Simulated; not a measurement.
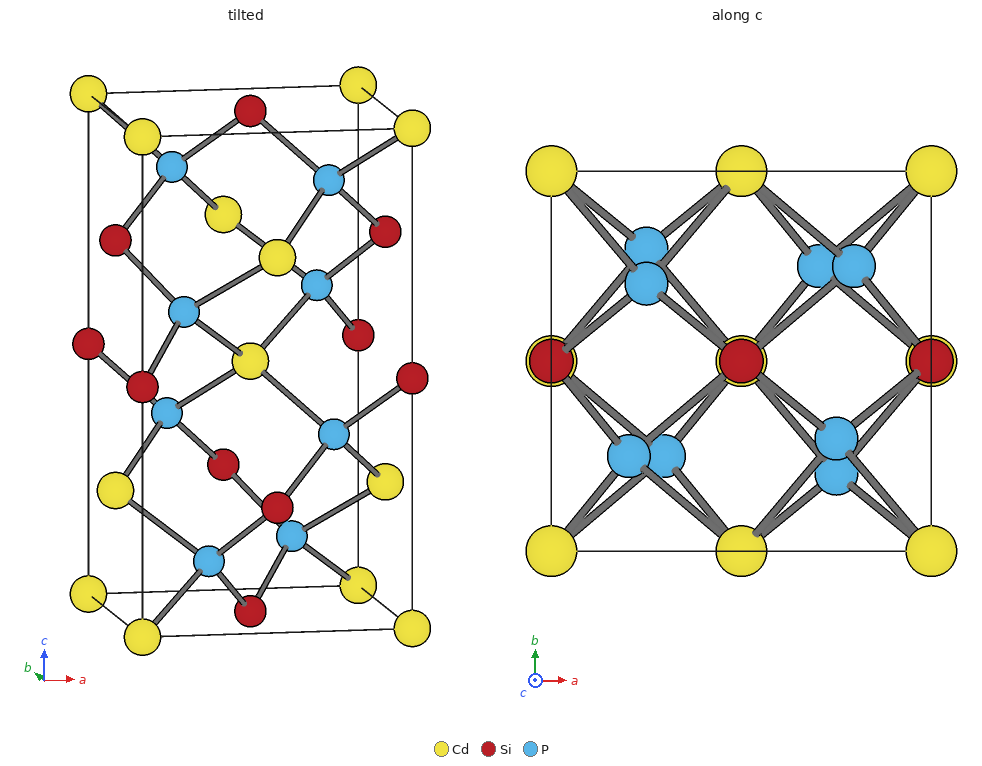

The figure gives a ball-and-stick picture of the atoms, viewed slightly off an axis and along the c axis. The box is the conventional unit cell; atoms on or close to its faces, edges and corners are drawn wherever they repeat.

CdSiP$_{2}$, chalcopyrite, space group I-42d (No. 122), a = 5.694 Å, b = 5.694 Å, c = 10.484 Å, α = 90.00°, β = 90.00°, γ = 90.00°. The initial geometry was a structure listed in the Materials Project. Earlier steps of the study may have refined or changed the cell and positions. It was run through an electronic-structure code as a DFT input.

This one geometry was computed with an electronic-structure code (DFT, plane waves, PAW) at six levels of theory: dielectric-dependent PBE0 (fraction 1/eps_inf of PBE), PBE with spin-orbit coupling, PBE0, r2SCAN, r2SCAN0 and LDA. It was relaxed beforehand with r2SCAN.

Which level gives the highest pressure at this volume, and what does that say about its equilibrium volume?

Highest: PBE with spin-orbit coupling (1.5 GPa), which points to the largest equilibrium volume. Lowest, with the smallest volume: LDA (-3.1 GPa). Levels within 0.5 GPa of each other can't be told apart.

How does the band gap change with the level of theory?

LDA: a gap of 1.24 eV, direct; PBE with spin-orbit coupling: a gap of 1.37 eV, direct; r2SCAN: a gap of 1.61 eV, direct; dielectric-dependent PBE0 (fraction 1/eps_inf of PBE): a gap of 1.84 eV, direct; PBE0: a gap of 2.67 eV, direct; r2SCAN0: a gap of 2.80 eV, direct.

Collect the results in a table.

| level | cutoff (eV) | k-mesh of the run's cell | gap (eV) | pressure (GPa) |
| --- | --- | --- | --- | --- |
| dielectric-dependent PBE0 (fraction 1/eps_inf of PBE) | 420 | 4×4×4 | 1.84 | 0.9 |
| PBE with spin-orbit coupling | 420 | 6×6×6 | 1.37 | 1.5 |
| PBE0 | 420 | 4×4×4 | 2.67 | -0.2 |
| r2SCAN | 500 | 6×6×6 | 1.61 | 0.0 |
| r2SCAN0 | 500 | 4×4×4 | 2.80 | -0.9 |
| LDA | 420 | 6×6×6 | 1.24 | -3.1 |

Gaps are taken on the k-mesh, the band path or extra points of each run.

Timing: 6 timed runs behind this (inputs of 8 atoms) took 7.4 s to 1.7 min of wall time each (median 37 s), on 2 threads of AMD EPYC 7R13 (Zen 3), plus one NVIDIA H100 GPU for 4 of the runs. Among them: LDA single point, 11 s on 2 threads; r2SCAN single point, 20 s on 2 threads; PBE0 single point, 54 s on one NVIDIA H100 GPU, with 2 threads; r2SCAN0 single point, 68 s on one NVIDIA H100 GPU, with 2 threads. Each time covers all that its run computed. The hosts were shared, and the program was a development build.
